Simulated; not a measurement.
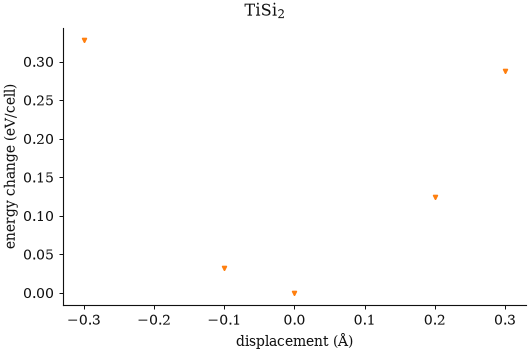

Plotted: energy change against displacement for TiSi₂, space group Immm (No. 71).

Starting cell:
```
CELL_PARAMETERS angstrom
-2.97137 3.40982 0.00000
-1.48569 1.70491 -4.20475
-5.94275 -3.40982 0.00000
ATOMIC_POSITIONS crystal
Ti 0.66667 0.00000 0.66667
Ti 0.33333 0.00000 0.33333
Ti 0.00000 0.00000 0.00000
Si 0.66297 0.34072 0.33333
Si 0.32964 0.34072 0.00000
Si 0.99631 0.34072 0.66667
Si 0.00369 0.65928 0.33333
Si 0.67036 0.65928 0.00000
Si 0.33703 0.65928 0.66667
```

Method: one atom of a crystal moved along a line, all else fixed, by plane-wave density functional theory with PAW datasets, free energies less that of the undisturbed cell; scalar-relativistic. Level: PBE, no spin polarisation.

```csv
setting,value
wave cutoff,420 eV
k mesh,12×12×8
occupations,Gaussian
smearing width,0.15 eV
k shift,"(0, 0, 0) (mesh steps)"
start,relaxed
moved atom,4
direction,"(0.5653, -0.6487, -0.5096) (Cartesian unit vector)"
```

Question: Does the undistorted structure sit at the bottom of the curve?

Answer: Yes: the energy rises on both sides of the starting structure, which is therefore a minimum along this path.

Time and hardware: 5 of the runs behind this (PBE single point; inputs of 9 atoms) took 37 to 75 s of wall time each (median 73 s), on one thread of AMD EPYC 9R45 (Zen 5). Launch command: `dft run input.yaml --threads 1 --pin off --max-ram 2560MiB --backend cpu --events-out ev --progress --plain --runs-dir out`. The hosts were shared, and the program was a development build.
